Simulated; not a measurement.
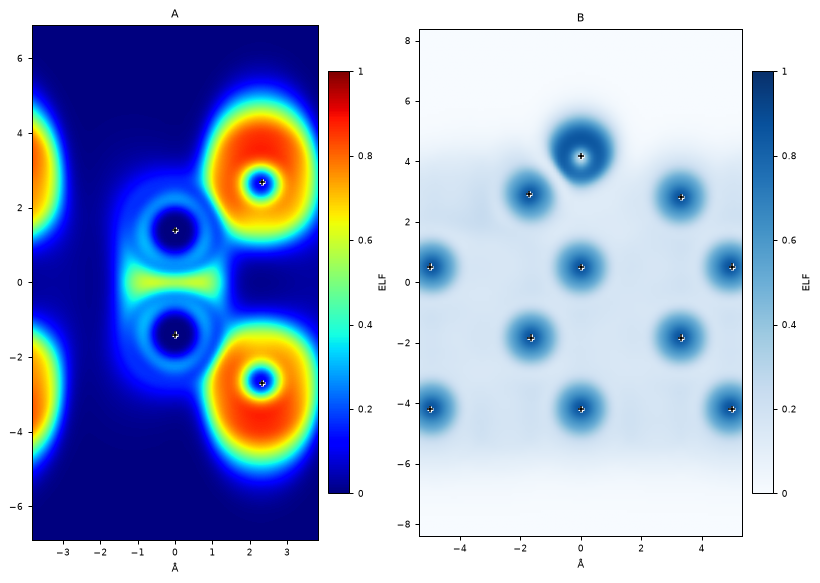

The electron localisation function of 2 systems, each on a plane through atoms (crosses mark nuclei in the plane).

Level of theory: DFT PBE+D3(BJ), scalar-relativistic, plane waves, PAW.

System 1: InSe (slab), the (110) plane of the calculation cell, a cut from vacuum to vacuum. 

System 2: Ag$_{16}$O (slab), the (110) plane of the calculation cell, a cut from vacuum to vacuum. 

```
Ag O
1.0
     5.76106    0.00000    0.00000
    -2.88053    4.98922    0.00000
     0.00000    0.00000   26.07021
Ag O
16 1
Cartesian
  1.4402 0.8316 8.4999
  0.0000 3.3262 8.4999
  4.3208 0.8316 8.4999
  2.8805 3.3262 8.4999
  0.0000 1.6631 10.8567
  -1.4402 4.1577 10.8567
  2.8806 1.6631 10.8567
  1.4403 4.1577 10.8567
  1.4342 0.8280 13.2069
  0.0000 3.3262 13.1858
  4.3269 0.8280 13.2069
  2.8805 3.3332 13.2069
  0.0000 1.6123 15.5981
  -1.4842 4.1831 15.5981
  2.8806 1.6631 15.5149
  1.4843 4.1831 15.5981
  0.0000 3.3262 16.8724
```

Match each panel to its system.

Panel A is system 1, InSe: the plane holds In and Se. In–Se (2.66 Å): the ELF is about 0.50 at the midpoint. Panel B is system 2, Ag$_{16}$O: the plane holds Ag and O. Ag–O (2.14 Å): the ELF peaks at about 0.80 in the valence shell of O, 0.6 Å from its nucleus, and drops to about 0.15 between the two atoms (no localised pair shows between them).

Wall-clock times: PBE+D3(BJ) cell relaxation (4 atoms), 35 s on 2 threads of Intel Xeon Platinum 8488C (Sapphire Rapids); PBE+D3(BJ) relaxation (17 atoms), 86 s on 4 threads of Intel Xeon Platinum 8375C (Ice Lake). The times give a sense of scale, and aren't a controlled comparison. The hosts were shared, and the program was a development build.
